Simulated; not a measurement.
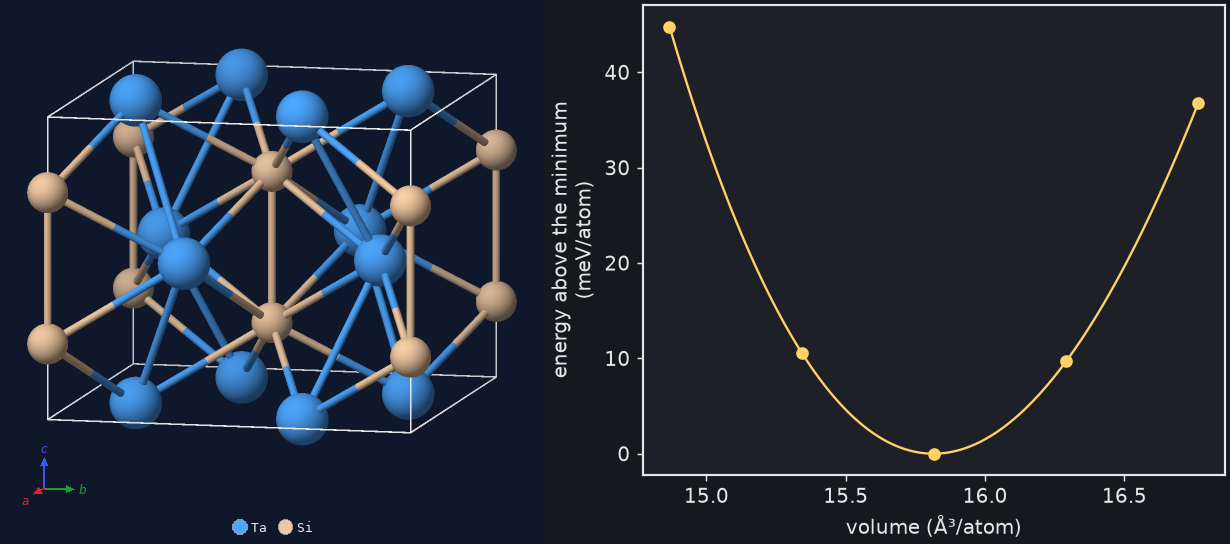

Plotted: energy above the minimum against volume for Ta₂Si, space group I4/mcm (No. 140). The conventional cell is drawn beside the plot.

The given structure:
```
Ta Si
1.0
    -3.06838    3.06838    2.51990
     3.06838   -3.06838    2.51990
     3.06838    3.06838   -2.51990
Ta Si
4 2
Cartesian
  2.0677 1.0007 2.5199
  -1.0007 2.0677 2.5199
  1.0007 2.0677 0.0000
  4.0691 1.0007 0.0000
  0.0000 0.0000 1.2599
  0.0000 0.0000 3.7798
```

How it was computed, with an electronic-structure code: third-order Birch-Murnaghan fit to density functional energies at scaled volumes of the given relaxed cell, shape and atoms relaxed at each volume (as far as symmetry leaves them free); energies count from the fitted minimum; plane waves with PAW datasets, Γ-centred k mesh. Level: PBEsol, no spin polarisation.

```tsv
setting	value
wave cutoff	420 eV
k mesh	10×10×10
occupations	Gaussian
smearing width	0.1 eV
```

From this curve and the settings, what does the calculation give for the pressure at the same points?

The pressure falls from 15.94 GPa at volume 14.867 Å³/atom to −11.78 GPa at 16.765 Å³/atom, and changes sign near 15.82 Å³/atom.

```json
{"volume (Å³/atom)": "14.867", "pressure (GPa)": "15.94"}
{"volume (Å³/atom)": "15.342", "pressure (GPa)": "7.36"}
{"volume (Å³/atom)": "15.816", "pressure (GPa)": "-0.01"}
{"volume (Å³/atom)": "16.291", "pressure (GPa)": "-6.35"}
{"volume (Å³/atom)": "16.765", "pressure (GPa)": "-11.78"}
```

Wall-clock times with 6 atoms in the input, where recorded: PBEsol fixed-volume relaxation (4 runs), 78 to 83 s each; PBEsol cell relaxation, 2.1 min. They ran on one thread of Arm Neoverse V1. Launch command: `dft run input.yaml --threads 1 --pin off --max-ram 2560MiB --backend cpu --events-out ev --progress --plain --runs-dir out`. The times give a sense of scale, and aren't a controlled comparison. The hosts were shared, and the program was a development build.
